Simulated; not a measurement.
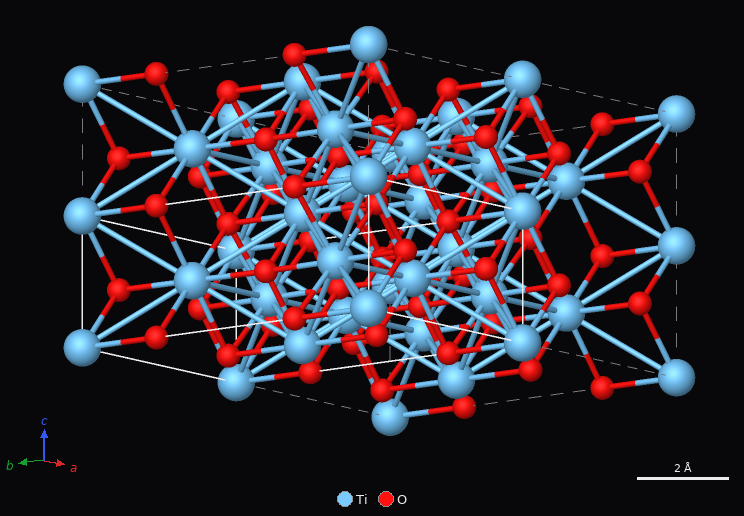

Crystal structure, ball-and-stick style, seen from a general direction. The solid frame is a single conventional unit cell within a 2×1×2 block.

Ti3O4, space group Cmmm (No. 65), a = 5.53 Å, b = 8.06 Å, c = 2.97 Å, α = 90.00°, β = 90.00°, γ = 90.00°.

Electronic-structure method: DFT PBEsol, scalar-relativistic, plane waves, PAW. Parameters: 420 eV cutoff, k-points about 0.17 Å⁻¹ apart, Gaussian smearing of 0.15 eV, no spin polarisation.

**Classify it as metallic or gapped, with the value.**

No gap: in this calculation bands cross the Fermi level.

**State the hydrostatic pressure.**

The computed pressure is 13.2 GPa (compressed: it would expand). The stress isn't hydrostatic: its largest component is 20.8 GPa in size.

Source of the structure: a structure listed in the Materials Project. The cell was then strained or its atoms displaced on purpose. It was run through an electronic-structure code as a DFT input.

At this level of theory the run's own cell isn't at rest (compressed, at 13 GPa and forces up to 0.8 eV/Å), so its distances can differ from those at equilibrium, the more so the softer the solid.

Time and hardware: the PBEsol single point behind this (7 atoms in its input) took 10 s of wall time on 2 threads of Arm Neoverse V2, with a peak memory of 0.55 GiB. The command was `dft run input.yaml --threads 2 --pin off --max-ram 5120MiB --backend cpu --events-out ev --progress --plain --runs-dir out`. The host was shared, and the program was a development build.
